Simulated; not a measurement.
System: wurtzite MgO, space group P6_3mc (No. 186), 4 atoms in the cell. The cell is scaled at fixed shape and fractional positions. At 11.80 Å³/atom, a = 3.308 Å, c = 4.983 Å (hexagonal axes). Level of theory: LDA, all-electron LAPW, no spin polarisation, no spin-orbit coupling, 9×9×6 k mesh, Fermi-Dirac smearing of 0.05 eV.

At 11.80 Å³/atom the lowest conduction levels at the points plotted lie 3.36 eV (Γ) and 5.87 eV (A) above the valence top at Γ.

> How does each level move from 11.10 Å³/atom to 12.51 Å³/atom?

Γ falls by 0.66 eV and A falls by 0.75 eV. Straight lines against ln V have slopes of −5.5 eV at Γ and −6.2 eV at A. The lowest is the one at Γ, over the whole range, so among these points the gap stays direct.

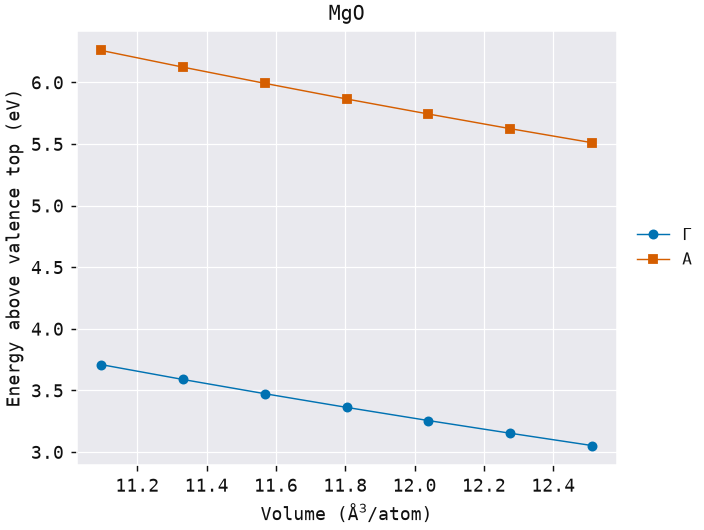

Lowest conduction level at each named k point, counted from the valence-band top at Γ.

| volume | Γ (eV) | A (eV) | pressure (GPa) |
| --- | --- | --- | --- |
| 11.10 Å³/atom | 3.71 | 6.26 | 4.0 |
| 11.33 Å³/atom | 3.59 | 6.12 | 1.0 |
| 11.57 Å³/atom | 3.47 | 5.99 | −1.7 |
| 11.80 Å³/atom | 3.36 | 5.87 | −4.1 |
| 12.04 Å³/atom | 3.25 | 5.74 | −6.2 |
| 12.28 Å³/atom | 3.15 | 5.62 | −8.2 |
| 12.51 Å³/atom | 3.05 | 5.51 | −10.0 |

LDA, GGA and most meta-GGA functionals understate gaps. The usual form of MgO is rocksalt.

Timing: 7 timed runs behind this (LDA single point; inputs of 4 atoms) took 11 to 12 s of wall time each (median 11 s), on 2 threads of AMD EPYC 7R43 (Zen 3). Launch command: `dft run input.yaml --threads 2 --pin off --max-ram 6144MiB --backend cpu --events-out ev --progress --plain --runs-dir out`. The hosts were shared with other jobs. The program was a development build.
